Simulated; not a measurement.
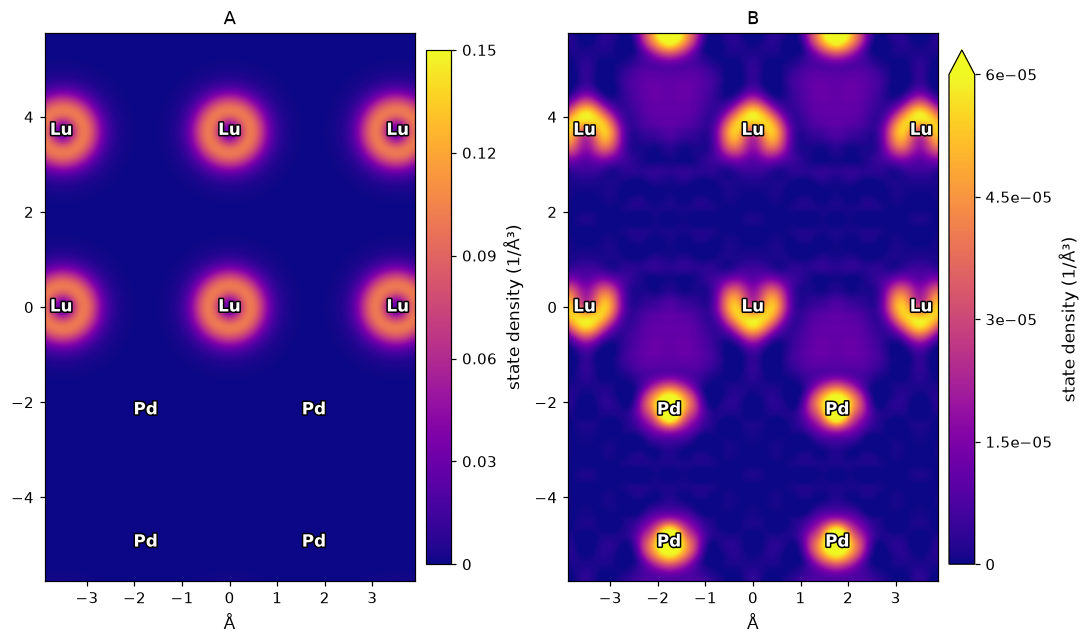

Lu2InPd2: densities of the states in two energy windows, on the (11̄0) plane of the conventional cell.

Space group P4/mbm; the calculation finds a residual pressure of about 3 GPa at this fixed cell. The cell comes from a database of computed structures, not from a measurement.

Method: DFT PBE, scalar-relativistic, plane waves, PAW.

Core electrons are frozen (PAW), so the fields are smoothed inside the atomic spheres.

**Match the panels to the energy ranges (zero at the Fermi level): −26.98 to −26.68 eV and −14.27 to −14.01 eV.**

Panel A: −26.98 to −26.68 eV, a separate group of bands (semicore or deep states), mainly Lu 5p (over 95 %).
Panel B: −14.27 to −14.01 eV, a separate group of bands (semicore or deep states), mainly In 4d (over 95 %).
The characters are Löwdin shares on a minimal set of atomic orbitals.

Of two timed runs behind this (inputs of 10 atoms), the shorter took 3.1 min of wall time and the longer 3.4 min, on 2 threads of Arm Neoverse N1. The hosts were shared with other jobs. The program was a development build.
